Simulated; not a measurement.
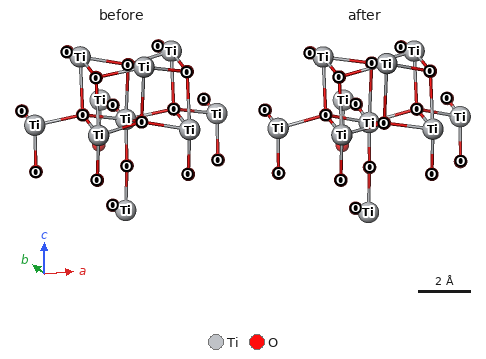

The structure of crystalline TiO$_{2}$ (set up in C2/m) before (left) and after (right) a relaxation, at one scale.

A ball-and-stick model of the atoms within 4.2 Å of the atom that moves most (axes of the larger cell on standard axes (4 times the calculation's cell)), seen slightly off an axis.

Case: biaxial strain in the a-b plane of -2.0 %; c and atoms relaxed.

Computed with an electronic-structure code, DFT r2SCAN, scalar-relativistic, plane waves, PAW. (plane-wave cutoff 500 eV; k-point mesh 8 × 8 × 8; occupations gaussian; smearing width 0.02 eV; no spin polarisation; cell relaxed at fixed a, b, gamma; force threshold 0.008 eV/Å; at most 40 steps)

Q: What changed between the two?

A: The run was cut off at its time limit before it had confirmed the relaxation, so the last structure need not be the relaxed one. The largest moves relative to the cell, 0.11 Å, are those of Ti atoms. By element the largest moves are Ti 0.11 Å, O 0.08 Å. Cell: a unchanged at 3.687 Å, b unchanged at 12.055 Å, c 12.448 → 12.613 Å (+1.3 %), α 90.0° → 90.4°. Volume +1.3 %. Among the contacts that change: O–Ti 2.278 → 2.466 Å, Ti–Ti 3.187 → 3.278 Å, O–Ti 2.190 → 2.113 Å, O–Ti 1.816 → 1.772 Å. Among the angles between lasting bonds that change: O–Ti–O 164.3° → 157.4°, Ti–O–Ti 168.2° → 162.1°, O–Ti–O 94.3° → 100.0°. The space group stays C2/m (No. 12). The energy falls by 97.7 meV per cell of the calculation in 6 geometry steps. The largest force component goes from 1.2 to 0.0027 eV/Å. The pressure goes from 6.76 to 4.33 GPa. Cost: 11 min on 2 threads of Arm Neoverse V1 (shared host), peak memory 1.6 GiB.
